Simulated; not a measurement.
Run report: HfO₂, band-structure calculation (part 2 of 2)

Continued. System: HfO₂ (Pbca, 24 atoms in the cell). Method: DFT r2SCAN, scalar-relativistic, plane waves, PAW, no spin polarisation; cutoff 500 eV, 6×4×6 k-mesh, Gaussian smearing of 0.02 eV. The structure derives from an entry of the Crystallography Open Database.

Geometry of the input (Å; fractional positions):
```
5.0633  0.0000  0.0000
0.0000  10.0122  0.0000
0.0000  0.0000  5.2299
Hf 0.7454  0.8845  0.9649
Hf 0.2454  0.6155  0.0351
Hf 0.2546  0.3845  0.5351
Hf 0.7546  0.1155  0.4649
Hf 0.2546  0.1155  0.0351
Hf 0.7546  0.3845  0.9649
Hf 0.7454  0.6155  0.4649
Hf 0.2454  0.8845  0.5351
O  0.8725  0.7898  0.6258
O  0.3725  0.7102  0.3742
O  0.1275  0.2898  0.8742
O  0.6275  0.2102  0.1258
O  0.1275  0.2102  0.3742
O  0.6275  0.2898  0.6258
O  0.8725  0.7102  0.1258
O  0.3725  0.7898  0.8742
O  0.5023  0.9771  0.2615
O  0.0023  0.5229  0.7385
O  0.4977  0.4771  0.2385
O  0.9977  0.0229  0.7615
O  0.4977  0.0229  0.7385
O  0.9977  0.4771  0.2615
O  0.5023  0.5229  0.7615
O  0.0023  0.9771  0.2385
```

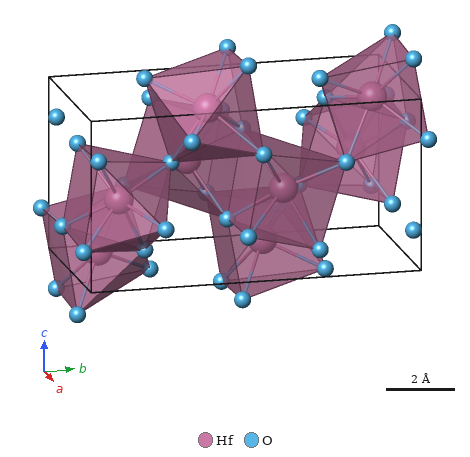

Fig. 1: The structure as given in the input (polyhedral view of the cell of the calculation, seen slightly off an axis; polyhedra are completed across the faces of the cell). An atom can appear more than once, as a periodic image.

Output, continued
```
  k-point 1: bands = ["-47.2888", "-47.2834", "-47.2750", "-47.2716", "-47.2683", "-47.2673", "-47.2670", "-47.2668", "-15.6855", "-15.6510", "-15.6420", "-15.5880", "-15.5622", "-15.5159", "-15.4561", "-15.4411", "-15.4306", "-15.3874", "-15.3697", "-15.3203", "-15.3192", "-15.3169", "-15.3153", "-15.2988", "-15.2921", "-15.2876", "-15.2523", "-15.2432", "-15.2046", "-15.1976", "-15.1925", "-15.1879", "-4.3975", "-3.8610", "-3.1752", "-3.0960", "-2.9514", "-2.9367", "-2.8905", "-2.8674",
      "-2.8492", "-2.4880", "-2.4824", "-2.3822", "-2.3755", "-2.2949", "-2.2575", "-2.2193", "4.3409", "4.3418", "4.3477", "4.3503", "4.3524", "4.3538", "4.3551", "4.3578", "4.3619", "4.3622", "4.3641", "4.3650", "4.3673", "4.3681", "4.3692", "4.3693", "4.3701", "4.3713", "4.3728", "4.3730", "4.3740", "4.3776", "4.3787", "4.3799", "4.3805", "4.3817", "4.3835", "4.3863", "4.3870", "4.3887", "4.3908", "4.3921",
      "4.3927", "4.3935", "4.3938", "4.3945", "4.3947", "4.3975", "4.4004", "4.4007", "4.4017", "4.4034", "4.4072", "4.4076", "4.4099", "4.4144", "4.4164", "4.4172", "4.4215", "4.4312", "4.4324", "4.4401", "4.4430", "4.4456", "4.4643", "4.5022", "9.2701", "9.2704", "9.3593", "9.4828", "9.4879", "9.7992", "10.0292", "10.0489", "10.3570", "10.4475", "10.6258", "10.7957", "10.7970", "11.1024", "11.1201", "11.2267",
      "11.3923", "11.4063", "11.4984", "11.6591", "11.7812", "12.1345", "12.1620", "12.1887", "12.3994", "12.4555", "12.6399", "12.6960", "12.7434", "12.9326", "12.9704", "13.0950", "13.1568", "13.3473", "13.3585", "13.4968", "13.6130", "13.6780", "13.8728", "13.9053", "13.9490", "14.0880", "14.1803", "14.2364", "14.2440", "14.3845", "14.5024", "14.5443", "19.6435", "20.1346", "20.1450", "20.3048", "20.4330", "20.5461", "20.6789", "20.7059",
      "20.8353", "20.8660", "21.1179", "21.2309", "21.5134", "21.5176", "21.5626", "21.5923", "21.9472", "21.9959", "22.1431", "22.2155", "22.3764", "22.7243", "22.8430", "22.9480", "23.2829", "23.5155", "23.5162", "23.5207", "23.6494", "23.8342", "23.8712", "24.1924", "24.3681", "24.5034", "24.5555", "24.5689", "24.9165", "25.2364", "25.5499", "25.5794", "25.5892", "25.8170", "26.4182", "27.2516", "28.3528", "28.7062", "28.7332", "28.7443",
      "28.8086", "29.3569", "29.3886", "29.4820", "29.5719", "30.0716", "30.2483", "30.4985", "30.7245", "30.8325", "30.8947", "31.0554"]
  k-point 2: bands = ["-47.2855", "-47.2814", "-47.2763", "-47.2758", "-47.2686", "-47.2678", "-47.2666", "-47.2663", "-15.6497", "-15.5961", "-15.5725", "-15.5651", "-15.5521", "-15.5427", "-15.4776", "-15.4669", "-15.4582", "-15.4372", "-15.4124", "-15.3394", "-15.3264", "-15.3222", "-15.2863", "-15.2846", "-15.2810", "-15.2777", "-15.2651", "-15.2430", "-15.2212", "-15.2077", "-15.2013", "-15.1937", "-4.0800", "-3.7322", "-3.3024", "-3.2881", "-2.8979", "-2.8803", "-2.8599", "-2.8414",
      "-2.7900", "-2.6009", "-2.4927", "-2.4608", "-2.3634", "-2.3301", "-2.3291", "-2.3128", "4.3400", "4.3457", "4.3463", "4.3482", "4.3507", "4.3509", "4.3575", "4.3579", "4.3587", "4.3598", "4.3614", "4.3655", "4.3656", "4.3659", "4.3691", "4.3696", "4.3707", "4.3744", "4.3752", "4.3753", "4.3754", "4.3774", "4.3784", "4.3786", "4.3804", "4.3817", "4.3843", "4.3878", "4.3882", "4.3892", "4.3898", "4.3909",
      "4.3911", "4.3913", "4.3945", "4.3954", "4.3964", "4.3975", "4.3976", "4.4002", "4.4010", "4.4045", "4.4052", "4.4122", "4.4128", "4.4135", "4.4191", "4.4204", "4.4270", "4.4289", "4.4296", "4.4353", "4.4398", "4.4472", "4.4634", "4.4762", "9.4545", "9.4864", "9.5637", "9.7045", "9.7615", "9.9588", "10.2031", "10.2654", "10.3941", "10.5962", "10.6067", "10.7060", "10.7961", "10.8010", "10.9857", "11.1360",
      "11.3342", "11.3625", "11.6991", "11.8401", "11.8830", "11.9862", "12.0310", "12.1756", "12.1812", "12.3173", "12.4720", "12.6347", "12.7085", "12.7692", "12.8292", "12.9275", "13.1945", "13.1970", "13.2039", "13.3676", "13.5823", "13.6851", "13.8335", "13.8485", "13.9998", "14.0657", "14.0792", "14.1078", "14.2241", "14.2495", "14.3775", "14.3820", "19.7516", "20.0872", "20.2826", "20.2876", "20.4285", "20.5671", "20.6864", "20.6990",
      "20.7481", "20.7687", "21.0866", "21.1012", "21.2120", "21.3780", "21.7313", "21.7408", "21.7798", "21.9482", "21.9549", "22.3575", "22.7584", "22.8840", "22.9376", "23.2562", "23.5357", "23.5883", "23.5981", "23.7412", "23.8690", "23.9891", "24.0478", "24.0785", "24.4045", "24.5573", "24.5639", "24.6630", "25.0861", "25.4619", "25.4620", "25.4736", "25.6169", "26.3326", "26.3492", "26.4533", "27.7638", "27.8988", "28.8958", "28.8963",
      "28.9427", "29.1586", "29.5661", "29.6680", "29.8499", "29.9903", "30.2409", "30.4447", "30.4484", "30.4728", "30.9460", "31.5382"]
  k-point 47: bands = ["-47.2738", "-47.2738", "-47.2738", "-47.2738", "-47.2732", "-47.2732", "-47.2732", "-47.2732", "-15.6222", "-15.6222", "-15.6222", "-15.6222", "-15.6213", "-15.6213", "-15.6213", "-15.6213", "-15.3022", "-15.3022", "-15.3022", "-15.3022", "-15.2975", "-15.2975", "-15.2975", "-15.2975", "-15.2300", "-15.2300", "-15.2300", "-15.2300", "-15.2222", "-15.2222", "-15.2222", "-15.2222", "-3.4144", "-3.4144", "-3.4144", "-3.4144", "-3.2452", "-3.2452", "-3.2452", "-3.2452",
      "-2.3922", "-2.3922", "-2.3922", "-2.3922", "-2.3465", "-2.3465", "-2.3465", "-2.3465", "4.3480", "4.3480", "4.3480", "4.3480", "4.3533", "4.3533", "4.3533", "4.3533", "4.3634", "4.3634", "4.3634", "4.3634", "4.3672", "4.3672", "4.3672", "4.3672", "4.3753", "4.3753", "4.3753", "4.3753", "4.3768", "4.3768", "4.3768", "4.3768", "4.3855", "4.3855", "4.3855", "4.3855", "4.3872", "4.3872", "4.3872", "4.3872",
      "4.3989", "4.3989", "4.3989", "4.3989", "4.3992", "4.3992", "4.3992", "4.3992", "4.4035", "4.4035", "4.4035", "4.4035", "4.4067", "4.4067", "4.4067", "4.4067", "4.4298", "4.4298", "4.4298", "4.4298", "4.4439", "4.4439", "4.4439", "4.4439", "10.2569", "10.2569", "10.2569", "10.2569", "10.2982", "10.2982", "10.2982", "10.2982", "10.5061", "10.5061", "10.5061", "10.5061", "11.1181", "11.1181", "11.1181", "11.1181",
      "11.6752", "11.6752", "11.6752", "11.6752", "11.7289", "11.7289", "11.7289", "11.7289", "12.2747", "12.2747", "12.2747", "12.2747", "12.5262", "12.5262", "12.5262", "12.5262", "13.2394", "13.2394", "13.2394", "13.2394", "13.2727", "13.2727", "13.2727", "13.2727", "13.8681", "13.8681", "13.8681", "13.8681", "13.9440", "13.9440", "13.9440", "13.9440", "20.0009", "20.0009", "20.0009", "20.0009", "20.3220", "20.3220", "20.3220", "20.3220",
      "21.1269", "21.1269", "21.1269", "21.1269", "21.3908", "21.3908", "21.3908", "21.3908", "22.3204", "22.3204", "22.3204", "22.3204", "22.4285", "22.4285", "22.4285", "22.4285", "23.6951", "23.6951", "23.6951", "23.6951", "23.8821", "23.8821", "23.8821", "23.8821", "25.1896", "25.1896", "25.1896", "25.1896", "25.6622", "25.6622", "25.6622", "25.6622", "26.9367", "26.9367", "26.9367", "26.9367", "27.1774", "27.1774", "27.1774", "27.1774",
      "29.0282", "29.0282", "29.0282", "29.0282", "29.5205", "29.5205", "29.5205", "29.5205", "32.2799", "32.2799", "32.2799", "32.2799"]
--- Löwdin populations: 24 sites ---
  site symbol       q [e]
     0     Hf     24.4824
     1     Hf     24.4824
     2     Hf     24.4824
     3     Hf     24.4824
     4     Hf     24.4824
     5     Hf     24.4824
     6     Hf     24.4824
     7     Hf     24.4824
     8      O      6.7121
     9      O      6.7121
    10      O      6.7121
    11      O      6.7121
    12      O      6.7121
    13      O      6.7121
    14      O      6.7121
    15      O      6.7121
    16      O      6.7072
    17      O      6.7072
    18      O      6.7072
    19      O      6.7072
    20      O      6.7072
    21      O      6.7072
    22      O      6.7072
    23      O      6.7072
  spilling = 0.002589 (of n_electrons = 304.000000)
```

File populations.tsv
```
# site	symbol	l	j	q
# orbitals = lowdin
# n_electrons = 304.000000
# spilling = 0.002589
0	Hf	0_5S	-	1.967413
0	Hf	0_6S	-	0.423419
0	Hf	1_5P	-	5.982992
0	Hf	2_5D	-	2.111820
0	Hf	3_4F	-	13.996729
1	Hf	0_5S	-	1.967413
1	Hf	0_6S	-	0.423419
1	Hf	1_5P	-	5.982992
1	Hf	2_5D	-	2.111820
1	Hf	3_4F	-	13.996729
2	Hf	0_5S	-	1.967413
2	Hf	0_6S	-	0.423419
2	Hf	1_5P	-	5.982992
2	Hf	2_5D	-	2.111820
2	Hf	3_4F	-	13.996729
3	Hf	0_5S	-	1.967413
3	Hf	0_6S	-	0.423419
3	Hf	1_5P	-	5.982992
3	Hf	2_5D	-	2.111820
3	Hf	3_4F	-	13.996729
4	Hf	0_5S	-	1.967413
4	Hf	0_6S	-	0.423419
4	Hf	1_5P	-	5.982992
4	Hf	2_5D	-	2.111820
4	Hf	3_4F	-	13.996729
5	Hf	0_5S	-	1.967413
5	Hf	0_6S	-	0.423419
5	Hf	1_5P	-	5.982992
5	Hf	2_5D	-	2.111820
5	Hf	3_4F	-	13.996729
6	Hf	0_5S	-	1.967413
6	Hf	0_6S	-	0.423419
6	Hf	1_5P	-	5.982992
6	Hf	2_5D	-	2.111820
6	Hf	3_4F	-	13.996729
7	Hf	0_5S	-	1.967413
7	Hf	0_6S	-	0.423419
7	Hf	1_5P	-	5.982992
7	Hf	2_5D	-	2.111820
7	Hf	3_4F	-	13.996729
8	O	0_2S	-	1.700761
8	O	1_2P	-	5.011312
9	O	0_2S	-	1.700761
9	O	1_2P	-	5.011312
10	O	0_2S	-	1.700761
10	O	1_2P	-	5.011312
11	O	0_2S	-	1.700761
11	O	1_2P	-	5.011312
12	O	0_2S	-	1.700761
12	O	1_2P	-	5.011312
13	O	0_2S	-	1.700761
13	O	1_2P	-	5.011312
14	O	0_2S	-	1.700761
14	O	1_2P	-	5.011312
15	O	0_2S	-	1.700761
15	O	1_2P	-	5.011312
16	O	0_2S	-	1.691873
16	O	1_2P	-	5.015292
17	O	0_2S	-	1.691873
17	O	1_2P	-	5.015292
18	O	0_2S	-	1.691873
18	O	1_2P	-	5.015292
19	O	0_2S	-	1.691873
19	O	1_2P	-	5.015292
20	O	0_2S	-	1.691873
20	O	1_2P	-	5.015292
21	O	0_2S	-	1.691873
21	O	1_2P	-	5.015292
22	O	0_2S	-	1.691873
22	O	1_2P	-	5.015292
23	O	0_2S	-	1.691873
23	O	1_2P	-	5.015292
```

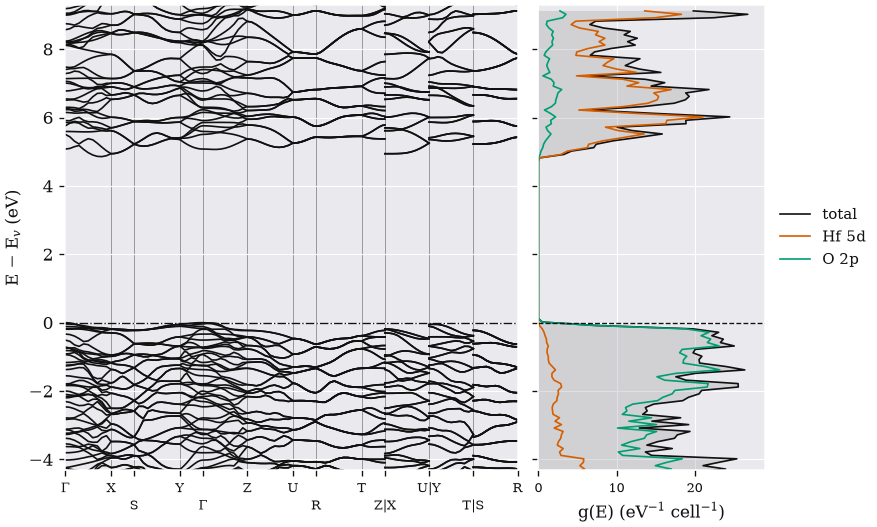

Fig. 2: Band structure along Γ–X–S–Y–Γ–Z–U–R–T–Z|X–U|Y–T|S–R and density of states (projected on Löwdin-orthogonalised atomic shells), with energies from the valence-band top. There is a gap of 4.86 eV on this path, indirect, from Γ to between Γ and X.

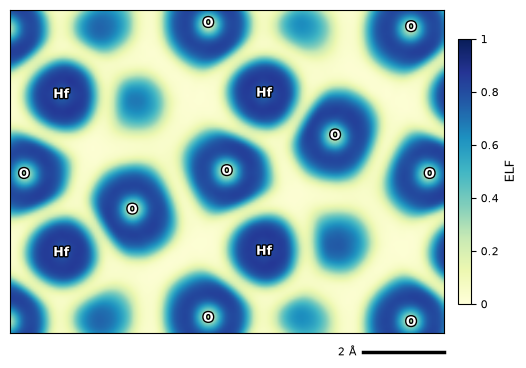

Fig. 3: Electron localisation function on the (101) plane of the conventional cell. Atoms in the plane: Hf and O. Hf–O (2.04 Å): the ELF peaks at about 0.85 in the valence shell of O, 0.6 Å from its nucleus, and drops to about 0.20 between the two atoms. Hf–O (2.14 Å): the ELF peaks at about 0.85 in the valence shell of O, 0.6 Å from its nucleus, and drops to about 0.15 between the two atoms. Hf–O (2.21 Å): the ELF peaks at about 0.85 in the valence shell of O, 0.6 Å from its nucleus, and drops to about 0.15 between the two atoms. The strong features right at Hf lie inside the PAW spheres (semicore, d or f shells) and say nothing about bonding. The plotted fields are those of the smooth pseudo-waves, so they aren't physical inside the PAW spheres.

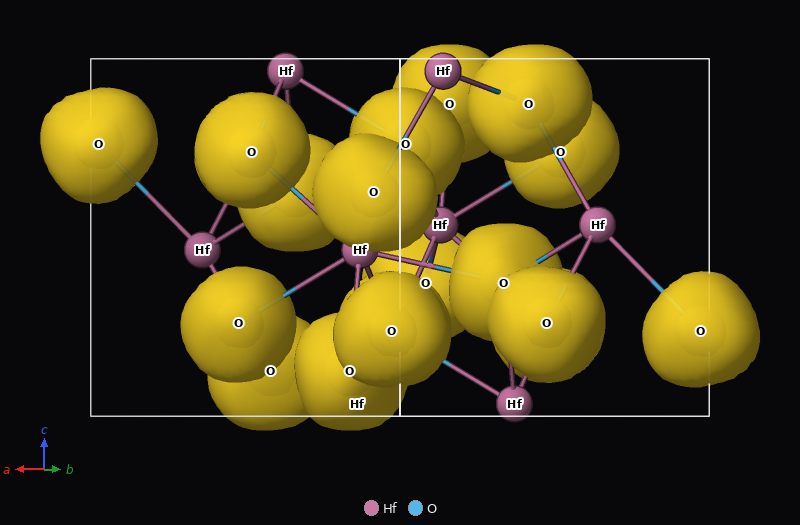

Fig. 4: Isosurface of the ELF at 0.7 (yellow), seen along [110]. Core shells and regions of very low density are left out. Sticks mark near contacts. The outline is the cell set on symmetry axes. Along the contacts the grid gives the following. Hf–O (2.04 Å): the ELF peaks at about 0.85 in the valence shell of O, 0.6 Å from its nucleus, and drops to about 0.20 between the two atoms. Hf–O (2.11 Å): the ELF peaks at about 0.85 in the valence shell of O, 0.6 Å from its nucleus, and drops to about 0.15 between the two atoms.

Results in brief

| quantity | value |
| --- | --- |
| outcome | converged |
| space group (tolerance 0.01 Å) | Pbca (61) |
| electrons treated | 304 |
| free energy | −135011.1049 eV |
| Fermi energy | 16.994 eV |
| gap on the k-point mesh | 4.84 eV |
| gap on the band path | 4.86 eV |
| pressure | −0.01 GPa |
| largest force (length of the vector) | 0.005 eV/Å |
| hardware | 4 threads of Intel Xeon (Sapphire Rapids), 32 GiB of memory available, shared host |
| wall time | 7.4 min (CPU time 29 min) |
| peak memory | 5.8 GiB |

Spin–orbit coupling is left out, which matters for Hf.
